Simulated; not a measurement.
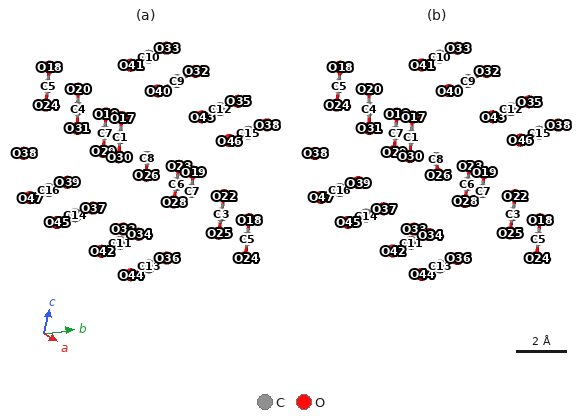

The structure of a defect cell of composition C$_{16}$O$_{31}$ (cell charge +2) before (left) and after (right) a relaxation, at one scale.

Style: ball-and-stick. Shown: the atoms within 5.8 Å of the atom that moves most (axes of the cell of the calculation), slightly off an axis.

Case: O vacancy (site f), charge +2, atoms relaxed at the host's cell.

All numbers below come from DFT PBE+D3(BJ), scalar-relativistic, plane waves, PAW. Set-up: plane-wave cutoff 420 eV; k-point mesh 2 × 2 × 2; occupations gaussian; smearing width 0.01 eV; no spin polarisation; atoms relaxed in a fixed cell; force threshold 0.025 eV/Å; at most 45 steps.

**What changed between the two?**

The run was cut off at its time limit before the relaxation converged, so the last structure is only a point on the way. After 1 accepted move (2 points after the start) the energy has fallen by 5.0 meV per cell of the calculation. Largest force component: 0.087 eV/Å at the start, 0.77 eV/Å at the end. The line search rejected the trial step at point 1 of the run, counted from 0. The atom that moves furthest is C8 (0.095 Å along [0 −1 −1]). By element the largest moves are C 0.095 Å, O 0.038 Å. The cell stays as it was. Some distances before and after: C8–O26 1.133 → 1.140 Å. Cost: 120 s on 4 threads of Arm Neoverse V1 (shared host), peak memory 2.8 GiB.

Limits of the set-up: the cell is charged, on a uniform background, and energies carry no finite-size correction.
